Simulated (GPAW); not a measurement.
System: FeS₂ (space group Pnnm).

Calculation (GPAW 26.7.0): PAW DFT in plane waves, on a grid or in atomic orbitals, collinear spins; energies at scaled volumes of the given cell, shape and fractions fixed, counted from the fit's minimum, third-order Birch-Murnaghan fit. All runs: collinear spin.

- occupations: Fermi–Dirac
- smearing width: 0.05 eV
- wave cutoff: 600 eV

Settings that differ: PBEsol: k mesh 6×5×8, potentials PAW-data-sets-made-by gpaw-setup-for-the-functional; PBE: k mesh 4×4×5, potentials GPAW-PAW-data-sets-(gpaw-data-1.2.1).

Predict the energy against volume, with one curve for each functional. The cases: PBEsol; PBE.

The fitted equilibrium volumes, smallest first, are PBEsol 13.104, PBE 13.683 Å³/atom. The fitted bulk moduli, smallest first, are PBE 151.9, PBEsol 174.9 GPa.

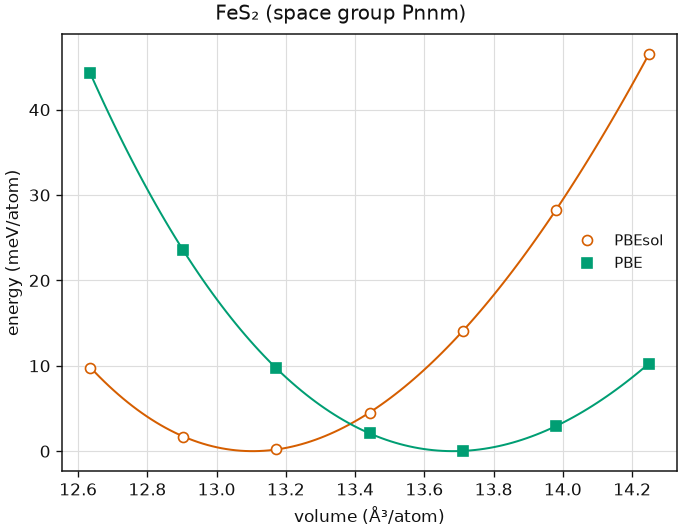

Note: the atomic fractions, and in a volume scan the shape, are frozen while scaling, which makes layered, chain and framework solids too stiff.

Wall times with 6 atoms in the input: PBE equation of state, 5.6 min on 4 MPI ranks of Arm Neoverse V1; PBEsol equation of state, 11 min on 4 MPI ranks of Arm Neoverse V2. The times give a sense of scale, and aren't a controlled comparison. The hosts were shared with other jobs.
